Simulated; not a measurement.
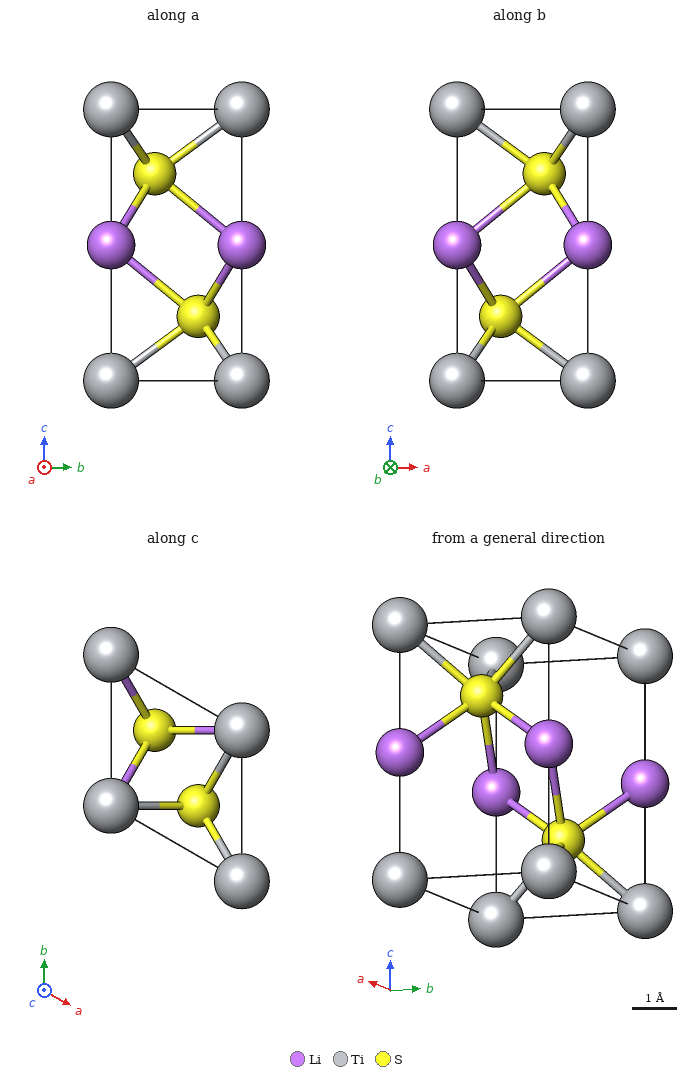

The crystal in a ball-and-stick representation, seen along the a axis, along the b axis, along the c axis and from a general direction. The conventional unit cell is outlined; an atom on or near a face, edge or corner is repeated at each equivalent position.

The box has a = 3.44 Å, b = 3.44 Å, c = 6.17 Å, α = 90.00°, β = 90.00°, γ = 120.00°.

Connected in the drawing: Li–S up to 3.03 Å, S–Ti up to 3.11 Å (cut-off distances).

Q: Work out the formula from the picture.

A: LiTiS$_{2}$. The cell holds 1 Li, 1 Ti, 2 S, counting shared atoms by their share.

Q: State the space group and its number.

A: P-3m1 (No. 164), with Li on 1b, Ti on 1a and S on 2d.

Q: Describe the environment of the S atoms.

A: Three Li and three Ti in a distorted trigonal prismatic arrangement (about 2.6 Å to Li, 2.5 Å to Ti).

Q: Does the bonding give isolated units, chains, sheets or a framework?

A: With all bonds counted the structure is a three-dimensional framework. Leaving out the bonds to Li, what remains is TiS2 layers parallel to (001).

Provenance: a structure listed in the Materials Project. Earlier steps of the study may have refined or changed the cell and positions. It was run through an electronic-structure code as a DFT input.

Time and hardware: the PBE+D3(BJ) single point behind this (4 atoms in its input) took 1.6 s on one thread of Arm Neoverse V1, with a peak memory of 0.33 GiB. Launch command: `dft run input.yaml --threads 1 --pin off --max-ram 2048MiB --backend cpu --events-out ev --progress --plain --runs-dir out`. The host was shared, and the program was a development build.
